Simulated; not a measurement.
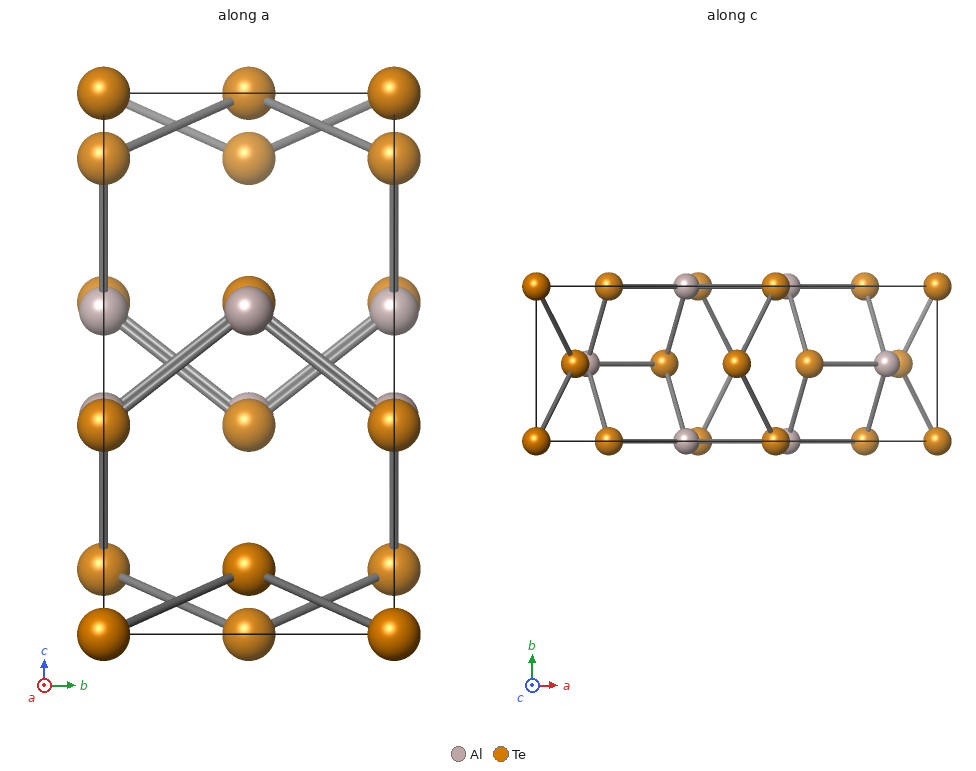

The image is a ball-and-stick drawing of a crystal, viewed along the a axis and along the c axis. The frame is the conventional unit cell; atoms at its boundary are shown with their periodic copies.

Al$_{2}$Te$_{5}$, space group C2/m (No. 12), a = 13.36 Å, b = 4.16 Å, c = 9.61 Å, α = 90.00°, β = 126.28°, γ = 90.00°.

Run with DFT PBE+D3(BJ), scalar-relativistic, plane waves, PAW and these settings: plane-wave cutoff 420 eV, k-points about 0.27 Å⁻¹ apart, Gaussian smearing of 0.02 eV, no spin polarisation.

### Predict the gap.

A semiconductor at this level, with a gap of 0.79 eV on the k-mesh (the true edges may lie between mesh points, so the gap can be somewhat smaller).

The structure was taken from a structure based on an entry of the Materials Project. The geometry was optimised with the program, DFT PBE+D3(BJ), scalar-relativistic, plane waves, PAW.

Cost: the PBE+D3(BJ) cell relaxation behind this (7 atoms in its input) needed 25 s (wall time) on 2 threads of AMD EPYC 7B13 (Zen 3), with a peak memory of 0.8 GiB. The host was shared, and the program was a development build.
